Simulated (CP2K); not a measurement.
# Energy of TiNi along an even scaling of the cell

System: TiNi (Pm-3m, 2 atoms in the cell).
Method: Kohn-Sham DFT of a periodic cell, PBEsol, GTH-PBE with UZH-TZVP basis (short-range sets on d metals), spin-polarised (CP2K 2026.2).

The 6 runs differ only in the geometry, by an even scaling of the cell at fixed fractional positions. The structure derives from a Materials Project entry.

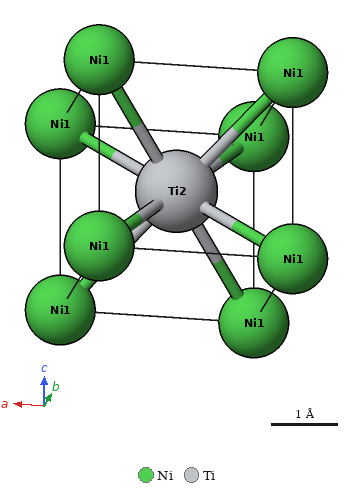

Figure 1. The structure of run 4 (ball-and-stick view of the cell of the calculation, seen at an oblique angle; atoms are numbered from 1 in the order of the input). An atom can appear more than once, as a periodic image.

## Input of run 4
```
&GLOBAL
  PROJECT tini_eos
  RUN_TYPE ENERGY_FORCE
  PRINT_LEVEL LOW
&END GLOBAL
&FORCE_EVAL
  METHOD QS
  STRESS_TENSOR ANALYTICAL
  &DFT
    BASIS_SET_FILE_NAME BASIS_MOLOPT_UCL
    POTENTIAL_FILE_NAME GTH_POTENTIALS
    UKS T
    MULTIPLICITY 3
    WFN_RESTART_FILE_NAME previous-RESTART.kp
    &MGRID
      CUTOFF 600
      REL_CUTOFF 60
      NGRIDS 4
    &END MGRID
    &QS
      METHOD GPW
      EPS_DEFAULT 1.0E-10
    &END QS
    &KPOINTS
      SCHEME MONKHORST-PACK 9 9 9
      GAMMA_CENTERED T
      SYMMETRY T
      SYMMETRY_BACKEND SPGLIB
    &END KPOINTS
    &SCF
      SCF_GUESS RESTART
      EPS_SCF 1.0E-6
      MAX_SCF 150
      ADDED_MOS 16 18
      CHOLESKY OFF
      EPS_EIGVAL 1.0E-7
      &DIAGONALIZATION ON
        ALGORITHM STANDARD
      &END DIAGONALIZATION
      &MIXING ON
        METHOD PULAY_MIXING
        ALPHA 0.4
        BETA 1.5
        NBUFFER 6
      &END MIXING
      &SMEAR ON
        METHOD FERMI_DIRAC
        ELECTRONIC_TEMPERATURE [K] 580.226
      &END SMEAR
    &END SCF
    &XC
      &XC_FUNCTIONAL
        &PBE
          PARAMETRIZATION PBESOL
        &END PBE
      &END XC_FUNCTIONAL
    &END XC
    &PRINT
      &KPOINTS ON
      &END KPOINTS
      &MULLIKEN ON
      &END MULLIKEN
      &MO ON
        ENERGIES T
        OCCUPATION_NUMBERS T
        &EACH
          QS_SCF 0
        &END EACH
        ADD_LAST NUMERIC
      &END MO
    &END PRINT
  &END DFT
  &SUBSYS
    &CELL
      A 3.0078552241 0.0000000000 0.0000000000
      B 0.0000000000 3.0078552241 0.0000000000
      C 0.0000000000 0.0000000000 3.0078552241
      PERIODIC XYZ
    &END CELL
    &COORD
      SCALED
      Ni  0.0000000000 0.0000000000 0.0000000000
      Ti  0.5000000000 0.5000000000 0.5000000000
    &END COORD
    &KIND Ni
      BASIS_SET TZVP-MOLOPT-SR-GTH-q18
      POTENTIAL GTH-PBE-q18
      MAGNETIZATION 1.0
    &END KIND
    &KIND Ti
      BASIS_SET TZVP-MOLOPT-SR-GTH-q12
      POTENTIAL GTH-PBE-q12
      MAGNETIZATION 1.0
    &END KIND
    &PRINT
      &ATOMIC_COORDINATES ON
      &END ATOMIC_COORDINATES
      &CELL ON
      &END CELL
    &END PRINT
  &END SUBSYS
  &PRINT
    &FORCES ON
    &END FORCES
    &STRESS_TENSOR ON
    &END STRESS_TENSOR
  &END PRINT
&END FORCE_EVAL
```

Command:
```bash
OMP_NUM_THREADS=1 cp2k.psmp -i tini_eos.inp -o tini_eos.out
```

Lattice vectors (Å) and fractional positions of run 4:
```
   3.007855    0.000000    0.000000
   0.000000    3.007855    0.000000
   0.000000    0.000000    3.007855
Ni  0.000000  0.000000  0.000000
Ti  0.500000  0.500000  0.500000
```

Run 3 differs from it as follows:
```diff
-      A 3.0078552241 0.0000000000 0.0000000000
-      B 0.0000000000 3.0078552241 0.0000000000
-      C 0.0000000000 0.0000000000 3.0078552241
+      A 2.9680113906 0.0000000000 0.0000000000
+      B 0.0000000000 2.9680113906 0.0000000000
+      C 0.0000000000 0.0000000000 2.9680113906
```

## Results, with one run withheld

| run | volume per atom (Å³) | free energy per atom, from the lowest run given (meV) | pressure (GPa) |
| --- | --- | --- | --- |
| 1 | 12.539 | 11.31 | 8.99 |
| 2 | 12.806 | 0.00 | 4.67 |
| 3 | 13.073 | ? | ? |
| 4 | 13.606 | 4.27 | −5.82 |
| 5 | 13.873 | 16.35 | −8.63 |
| 6 | 14.140 | 32.86 | −11.15 |

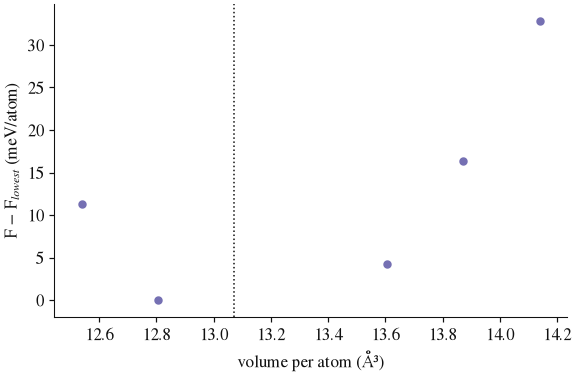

Figure 2. Free energy per atom of the runs given; the dotted line marks run 3.

What should run 3 give?

A cubic polynomial in V^(−2/3) (the Birch–Murnaghan form), fitted to the 5 runs given, misses them by under 0.01 meV per atom. With x = V^(−2/3) − 0.17753 Å⁻², it reads F = −2.3221 − 2151.2 x + 5.0143e+05 x² + 4.2146e+05 x³ (meV per atom). At run 3 it gives −4.48 meV per atom, and the run itself gives −4.49. The slope of the fit gives a pressure −dF/dV of 0.79 GPa there, and the run prints 0.79 GPa. The fit has its minimum at 13.131 Å³ per atom, where V d²F/dV² gives 177 GPa: the bulk modulus at this level, since symmetry fixes the shape and the positions.

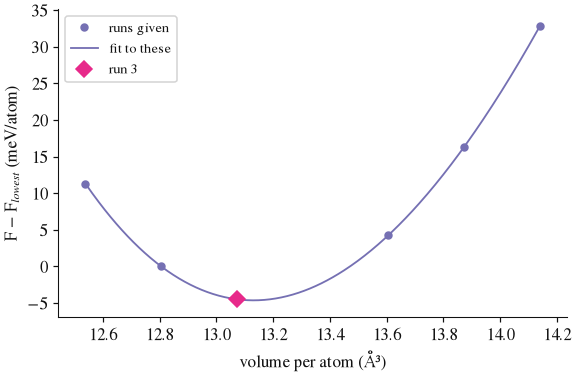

Figure 3. The fit and the withheld run.

## Some lines of the output (run 3)
```
[...]
 CELL| Volume [angstrom^3]:                                            26.145484
 CELL_REF| Volume [angstrom^3]:                                        26.145484
                        Smear method:                                FERMI_DIRAC
  Step     Update method      Time    Convergence         Total energy    Change
  Fermi energy:                                                 0.47538190615050
  Total energy:                                              -227.22800888862906
  Total energy (extrapolated to T->0):                       -227.22748808202940
 MO| E(Fermi):            0.475382 a.u.         12.935800 eV
 MO| Band gap:            0.042309 a.u.          1.151280 eV
 MO| Band gap:            0.033459 a.u.          0.910477 eV
 MO| Band gap:            0.040007 a.u.          1.088637 eV
```

Run times: 6 timed runs behind this (PBEsol single point; inputs of 2 atoms) took 89 s to 2.1 min of wall time each (median 96 s), on one thread of Arm Neoverse V1. The hosts were shared, so the times are rough.
